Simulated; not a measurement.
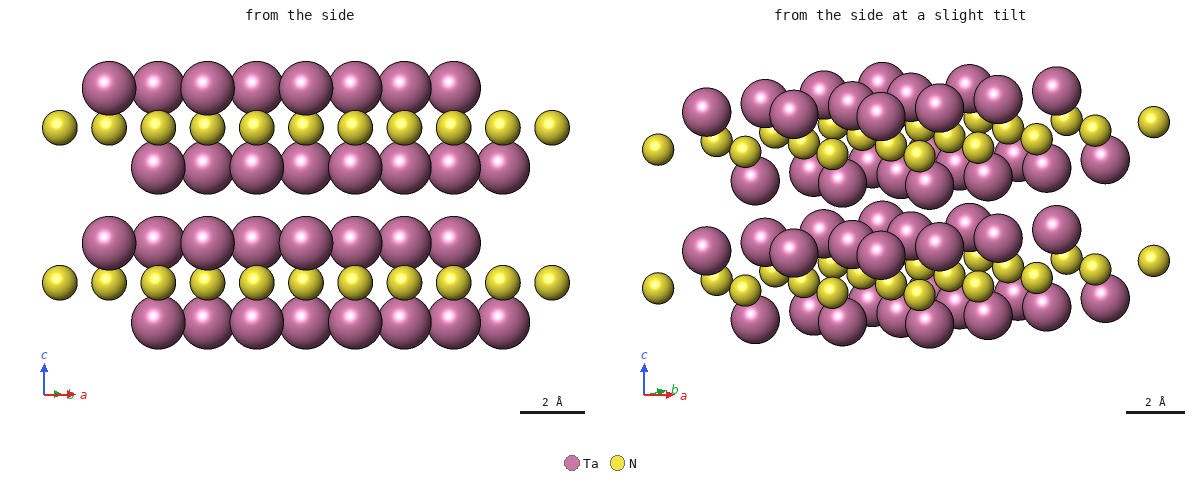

A spheres-only picture of a periodic slab, seen from the side and from the side at a slight tilt. The surface normal points up in side views; the vacuum is left out. 3×4 cells are drawn in the plane, with atoms at the edges repeated.

The cell holds 4 Ta, 2 N.

Q: What is exposed at the top and at the bottom?

A: The top face ends in Ta, the bottom face in Ta. The two faces are alike.

Q: How thick is it?

A: About 7 Å from the lowest to the highest atom.

Q: Go down through the slab and list the planes.

A: Six planes: Ta / N / Ta / Ta / N / Ta.

Provenance: a structure listed in the Materials Project. The crystal was then opened or pressed together across a cut. An electronic-structure calculation with the program was run on it.

Time and hardware: the PBE single point behind this (6 atoms in its input) took 38 s of wall time on 2 threads of Intel Xeon at 2.5 GHz (Skylake/Cascade Lake), with a peak memory of 0.78 GiB. The host was shared, and the program was a development build.
